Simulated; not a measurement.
System: Ta₂O₅, space group Pmmn (No. 59).

Input of the run:
```
crystal:
  lattice:
    - [3.8383129748, 0.0, 0.0]
    - [0.0, 12.993093954, 0.0]
    - [0.0, 0.0, 3.8687226883]
  atoms:
    - { symbol: Ta, position: [0.0, 0.1461691994, 0.0213174281] }
    - { symbol: Ta, position: [0.5, 0.3538308006, 0.9786825719] }
    - { symbol: Ta, position: [0.5, 0.6461691994, 0.9786825719] }
    - { symbol: Ta, position: [0.0, 0.8538308006, 0.0213174281] }
    - { symbol: O, position: [0.5, 0.1851698769, 0.0019733569] }
    - { symbol: O, position: [0.0, 0.3148301231, 0.9980266431] }
    - { symbol: O, position: [0.0, 0.6851698769, 0.9980266431] }
    - { symbol: O, position: [0.5, 0.8148301231, 0.0019733569] }
    - { symbol: O, position: [0.0, 0.8506120006, 0.5073277838] }
    - { symbol: O, position: [0.5, 0.6493879994, 0.4926722162] }
    - { symbol: O, position: [0.5, 0.3506120006, 0.4926722162] }
    - { symbol: O, position: [0.5, 0.5, 0.9954325712] }
    - { symbol: O, position: [0.0, 0.0, 0.0045674288] }
    - { symbol: O, position: [0.0, 0.1493879994, 0.5073277838] }
basis:
  ecutwfc: 420
kpoints:
  mp_grid: { grid: [8, 2, 8] }
hamiltonian:
  xc: pbesol
scf:
  occupations: { method: fixed }
output:
  eigenvalues: true
phonons:
  method: dfpt
  dielectric: true
  rigid_motions: translations
```

Command:
```bash
dft run input.yaml --threads 4 --pin off --max-ram 12288MiB --backend cpu --events-out ev --progress --plain --runs-dir out
```

How it was computed, with an electronic-structure code: optical phonons of an insulator on the approach to the zone centre along x, y and z with the field of polar modes, imaginary frequencies are negative; plane waves with PAW datasets. Level: PBEsol, no spin polarisation.

wave cutoff 420 eV; k mesh 8×2×8; occupations fixed; pressure 0 GPa.

What does the calculation give for the polar optical modes, transverse and longitudinal, for each direction of approach to the zone centre?

Along x the polar lines lie at 163.2, 170.0, 185.0, 364.6, 539.7, 564.9, 812.5, 848.6 cm⁻¹; along y the polar lines lie at 85.8, 163.2, 185.0, 205.3, 522.2, 530.2, 539.7, 564.9, 992.3 cm⁻¹; along z the polar lines lie at 85.8, 170.0, 205.3, 364.6, 372.9, 522.2, 848.6, 935.1 cm⁻¹ (lines above 2 % of the strongest).

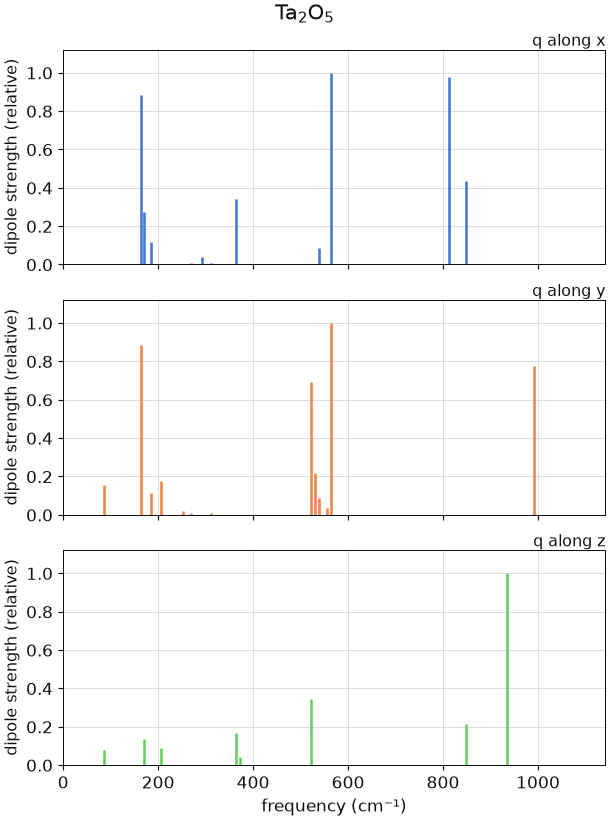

Each panel is scaled to its strongest line.

Time and hardware: the PBEsol phonon run behind this took 19 min of wall time on 4 threads of Arm Neoverse N1, with a peak memory of 4 GiB. The host was shared, and the program was a development build.
